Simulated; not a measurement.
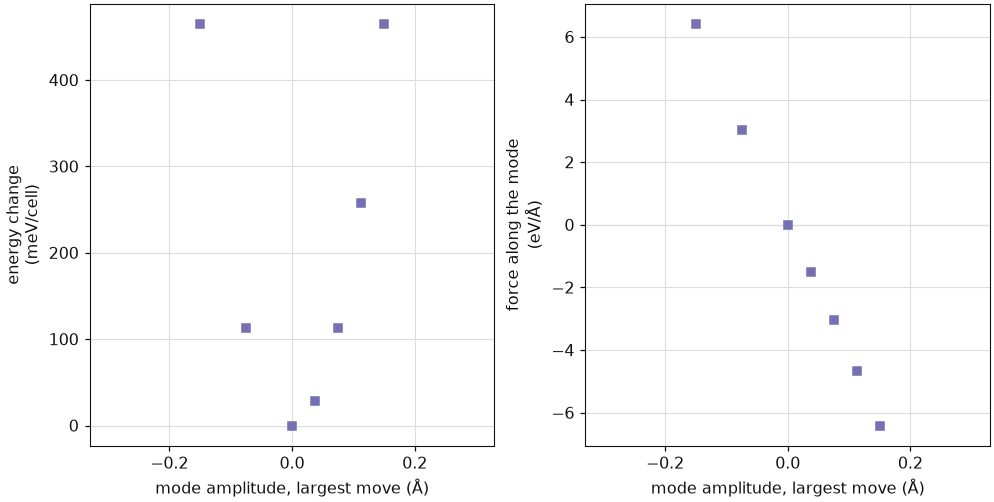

Plotted: energy change and force along the mode against mode amplitude for Ni, space group Fm-3m (No. 225).

The given structure:
```xyz
2
Lattice="0.0000 -1.7316 -1.7316 0.0000 1.7316 -1.7316 3.4632 0.0000 0.0000" Properties=species:S:1:pos:R:3 pbc="T T T"
Ni    1.7316    0.0000   -1.7316
Ni    0.0000    0.0000    0.0000
```

Displacement pattern for amplitude 1 (x, y, z for each atom, in the order of the cell):
```tsv
atom	x	y	z
Ni1	1.00	0.00	0.00
Ni2	-1.00	0.00	0.00
```

Computed with an electronic-structure code: a normal mode of the cell frozen into a crystal at growing amplitude, by plane-wave density functional theory with PAW datasets, free energies less that of the undisturbed cell; scalar-relativistic. Level: PBEsol, collinear spin.

wave cutoff 420 eV; k mesh 24×24×18; occupations Gaussian; smearing width 0.15 eV; k shift (0, 0, 0) (mesh steps); start relaxed.

The points at mode amplitude −0.225, −0.075, 0.15 and 0.3 follow from computed ones by symmetry.

The points at mode amplitude −0.3000 Å, −0.2250 Å, 0.1875 Å, 0.2250 Å, 0.2625 Å and 0.3000 Å are left out of the plot. What values does the calculation give there?

```tsv
mode amplitude, largest move (Å)	energy change (meV/cell)	force along the mode (eV/Å)
-0.3000	1991.9	14.3
-0.2250	1083.1	10.1
0.1875	739.2	-8.2
0.2250	1083.1	-10.1
0.2625	1498.4	-12.1
0.3000	1991.9	-14.3
```

Limits of the calculation: state may not be the lowest.

Timing: 9 of the runs behind this (PBEsol single point; inputs of 2 atoms) took 13 to 15 s of wall time each (median 14 s), on 2 threads of AMD EPYC 9R45 (Zen 5). Launch command: `dft run input.yaml --threads 2 --pin off --max-ram 5120MiB --backend cpu --events-out ev --progress --plain --runs-dir out`. The hosts were shared, and the program was a development build.
